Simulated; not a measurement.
Run report: ZnO, single-point calculation

ZnO (Fm-3m, 2 atoms in the cell), computed with DFT r2SCAN, scalar-relativistic, plane waves, PAW, no spin polarisation.

The structure was made by swapping elements on the sites of another compound; it need not be a known phase. It belongs to a series of runs on one base structure; here: band edges sought over the zone. Figures and captions count atoms from 1; the log counts them from 0 in places.

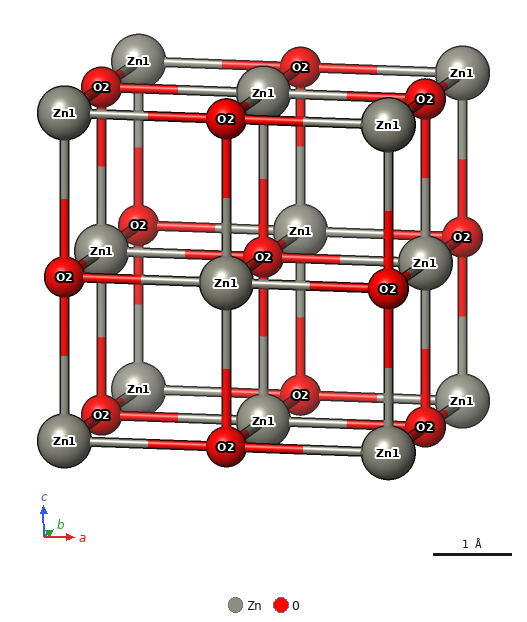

**Figure 1.** The structure as given in the input (ball-and-stick view of the cell 4 times as large as that of the calculation, set on its symmetry axes, seen slightly off an axis; atoms are numbered from 1 in the order of the input). Near neighbours in the crystal (not all of them lie inside the picture): Zn has 6 O at 2.13 Å; O has 6 Zn at 2.13 Å.

The input:
```yaml
crystal:
  lattice:
    - [1.5087948621, 0.8711031198, 2.463844462]
    - [-1.5087948621, 0.8711031198, 2.463844462]
    - [0.0, -1.7422062396, 2.463844462]
  atoms:
    - { symbol: Zn, position: [0.0, 0.0, 0.0] }
    - { symbol: O, position: [0.5, 0.5, 0.5] }
basis:
  ecutwfc: 500
kpoints:
  mp_grid: { grid: [12, 12, 12] }
  band_path: { path: [VBM, CBM], npoints: 2 }
hamiltonian:
  xc: r2scan
scf:
  occupations: { method: gaussian, width: 0.02 }
output:
  forces: true
  stress: true
  eigenvalues: true
checkpoint:
  read: start.run
  write: ck
  compress: false
  write_wavefunctions: false
  write_every: 100000
```

Hardware: 1 thread of Arm Neoverse V1, 24 GiB of memory available, shared host.

Command:
```bash
dft run input.yaml --threads 1 --pin off --max-ram 2560MiB --backend cpu --events-out ev --progress --plain --runs-dir out
```

What the program printed:
```
Warning: crystal.lattice, of which some number shows no typed digit to judge by, misses the space group found at crystal.symmetry.tolerance 1.0e-5 by more than rounding, which is why this is a warning: the operation that it misses by the most changes a squared length by the fraction 5.53e-6, and from 1e-6 on that is taken for a strain and not for rounding. The run uses the lattice that is a stretch of the typed one, with no rotation, onto the one that keeps every operation to a double's rounding (on a very oblique basis the stretch itself rounds by more); the deck's lattice vector that moved farthest moved by 5.11e-6 Å. To run the lattice as typed, set crystal.symmetry.detect: false (a key that needs symmetry detection or time reversal refuses this as the deck is read). crystal.lattice made exact, in Å and degrees: [[1.5087933862000746, 0.87110226767414, 2.463849282317454], [-1.5087933862000746, 0.87110226767414, 2.463849282317454], [0.0, -1.7422045353482805, 2.4638492823174545]]. Pasted over the deck's crystal.lattice, beside positions in fractional coordinates, it runs the same cell (given as lengths and angles, that cell in the form's own orientation, a rigid turn of the misfit's size from the one run here, for which a checkpoint.post_process_only pass over this run's state can be refused: where this run relaxes nothing, give such a pass this deck's own crystal.lattice, as typed; behind a relaxation, as crystal.lattice, the state's own cell, identity.cell in its checkpoint.json), and a matrix so pasted ends this notice, except on a very skew basis of the lattice, where the rounding of the pasted numbers themselves can read as a misfit: the cell is then moved again, and that move is told again. The lattice as run is in this notice's lattice.as_run_ang field (Run.prep()["deck_notices"] in Python, the deck_notice line of an events file, deck_notices of dft run --dry-run=json, or deck_notices in record.json in the deck's checkpoint.write directory).
Engine: dft, aarch64-unknown-linux-gnu
Pseudopotentials: kind: paw
Pseudopotential: Zn, paw, valence charge 12, recommended cutoff 500 eV (meta_gga), Zn.paw
Pseudopotential: O, paw, valence charge 6, recommended cutoff 500 eV (meta_gga), O.paw
Functional definition: r2SCAN
  parameter k0 = 0.174
  parameter k1 = 0.065
  parameter a1 = 4.9479
  exchange = r2scan_x(k0 = k0, k1 = k1, a1 = a1)
  correlation = r2scan_c
Crystal: 2 atoms, lattice volume = 19.430 Å³
Basis set: ecut = 500 eV, 531 PW (Γ), exchange–correlation on 96×96×96 points (64 copies of the dense FFT grid, shifted against one another)
Bands: 13, of which v1, the nominal top of the filled ones, is band 9 counted from 1 (8 counted from 0)
Symmetry: 48 space group operations
Space group: Fm-3m (ITA 225), of the structure as read, at distance tolerance 2.7e-5 Å
k-points: 72 of 1728
Non-local potential: Zn, projectors of the file, l = 0: 2, l = 1: 2, l = 2: 3, l = 3: 1
Non-local potential: O, projectors of the file, l = 0: 2, l = 1: 2, l = 2: 1
PAW form: soft (Blöchl's): semilocal exchange-correlation on the pseudo side does not see the compensation charge
PAW frozen core: Zn, regenerated for the run's functional (the file was generated under x = pbe(κ = 0.804, μ = 0.2195149727645171), c = pbe(β = 0.06672455060314922))
PAW frozen core: O, regenerated for the run's functional (the file was generated under x = pbe(κ = 0.804, μ = 0.2195149727645171), c = pbe(β = 0.06672455060314922))
PAW one-centre angular grid: Zn, 590 points (default); XC on 261 of its mesh's 2673 points in the sphere
PAW one-centre angular grid: O, 302 points (default); XC on 160 Gauss nodes
Initial density: read from a saved state, or passed on in memory by an earlier SCF of this step, an earlier step, the calling program or the single point that the run made first
Initial wavefunctions: pseudopotential atomic-orbital guess
Functional: x = r2scan, c = r2scan; τ floored in thin density (d = 2e-4 eV/Å³)
iter 1 solved again at ethr=2.66e-8 eV; its pass at ethr=3.10e-3 eV (dr2=4.80e-6 eV) is discarded
SCF iter   1: F=—  HF=-3894.720367 eV  |F-HF|=—  |Δ(HF+E_count)|=         —  Δρ=2.34e-7  dr2=3.40e-12  dr2_τ=2.90e-11  ethr=2.66e-8  ⟨swp⟩=3.3  Hψ=8219  notcnv=0
eigensolver tolerance schedule: the retry pair's looser diagonalisation over-reported the residual by 1409305.37 of it (diagonalisation noise at an unbounded share of the residual, at the tolerance the schedule requests for it); recorded, not acted on — ethr = c·dr2/N_el stays at c = 1.0e-1
preconditioner: auto → none  [insulator: Δε(μ)=1.567 eV  Ē_g=17.072 eV  σ=0.020 eV  W_gap=1.00  n_scr=8 (ndim 8)  ℏωp=35.7 eV  f_vac=0.000  D(μ)=0.00/eV (n_scr^D=0)  ε∞_Penn≈5.4]
SCF iter   2: F=-3894.720367 eV  HF=-3894.720367 eV  |F-HF|=2.27e-12  |Δ(HF+E_count)|=   1.54e-8  Δρ=1.53e-7  dr2=3.18e-12  dr2_τ=6.32e-13  ethr=1.00e-12  ⟨swp⟩=5.3  Hψ=4035  notcnv=0
SCF 1 converged in 2 iterations: F = -3894.720367 eV  dr2 = 3.18e-12
  greatest PAW one-centre occupation: 0.992 electrons in one spin orbital (limit 2), on the Zn atom at site 0 (counted from 0), in its partial waves of l = 2
NSCF: frozen V_eff on 16 k-points
NSCF: frozen V_eff on 16 k-points
NSCF: frozen V_eff on 16 k-points
NSCF: frozen V_eff on 12 k-points
NSCF: frozen V_eff on 5 k-points
NSCF: frozen V_eff on 5 k-points
NSCF: frozen V_eff on 5 k-points
NSCF: frozen V_eff on 5 k-points
NSCF: frozen V_eff on 2 k-points
NSCF: frozen V_eff on 2 k-points
NSCF: frozen V_eff on 3 k-points
SCF converged after 2 iterations
Free energy (F): -3894.720367 eV
Harris-Foulkes:  -3894.720367 eV  (|F-HF|=2.27e-12)
Internal energy: -3894.720367 eV  (E = F + TS)
E sigma→0 (E₀):  -3894.720367 eV
Fermi energy:    10.598042 eV
--- Per-component energies (eV) ---
  E_band       = 73.597412
  E_kinetic    = 307.408331
  E_local      = -1709.870647  (includes V_loc(G=0)·N_el)
  E_nonlocal   = 673.509670
  E_hartree    = 705.125703
  E_xc         = -196.560378
  E_vxc        = -157.888541  (∫ρ·V_xc dr)
  E_paw        = -2017.031827  (= ΣΔE_a)
  E_vpaw       = -459.186251  (= ΣTr[D̂ρ^β])
  E_aug_tail   = 0.001115  (compensation charges beyond the density's cutoff)
  E_vtau       = 9.372398  (kinetic-family band-sum trace: ∫τ·v_τ [+ j·A + Jᵃ·Aᵃ] dr)
  E_ewald      = -1657.087776
  E_core_change = -0.214560  (= ΣΔE_core)
  E_smearing   = -0.000000  (= −TS)
  E_closure    = -0.000000  (closes the sum)
  Σ components = -3894.720367   (vs F -3894.720367, Δ=0.00e0)
--- Forces (eV/Å), atoms counted from 1 ---
  atom   1  Zn     0.00000000    -0.00000000     0.00000000
  atom   2  O      0.00000000     0.00000000    -0.00000000
  max |Σ_I F_I| component: 1.31e-29 eV/Å
--- Stress (GPa, compression-positive) ---
        0.003108       0.000000      -0.000000
        0.000000       0.003108       0.000000
       -0.000000       0.000000       0.003108
  P = ⅓ Tr σ = 0.0031 GPa (0.031 kbar)
--- Band table (eV; the first three rows and the last of 72) ---
  k-point 0: bands = ["-9.7758", "4.8635", "4.8635", "4.8635", "5.0634", "5.0634", "8.3760", "8.3760", "8.3760", "11.3814", "28.6369", "28.6369", "28.6369"]
  k-point 1: bands = ["-9.7004", "4.8094", "4.8568", "4.8568", "4.9871", "4.9871", "7.7983", "8.4972", "8.4972", "12.0366", "26.3131", "28.2345", "28.2345"]
  k-point 2: bands = ["-9.4871", "4.5693", "4.6559", "4.6559", "4.9936", "4.9936", "6.8673", "8.7991", "8.7991", "13.2679", "24.0075", "27.0534", "27.0534"]
  k-point 71: bands = ["-8.2498", "4.0319", "4.1522", "4.1522", "5.3877", "5.5862", "6.3115", "6.3115", "7.7174", "17.5327", "21.2300", "21.2300", "22.9189"]
```

Results in brief:

| quantity | value |
| --- | --- |
| outcome | converged |
| space group (tolerance 0.01 Å) | Fm-3m (225) |
| electrons treated | 18 |
| free energy | −3894.7204 eV |
| Fermi energy | 10.598 eV |
| gap on the k-point mesh | 1.57 eV |
| gap on the band path | 1.57 eV |
| pressure | 0.00 GPa |
| largest force (length of the vector) | under 0.001 eV/Å |
| wall time | 5.1 s |
| peak memory | 0.35 GiB |

The program warns: the structure was made exactly symmetric.
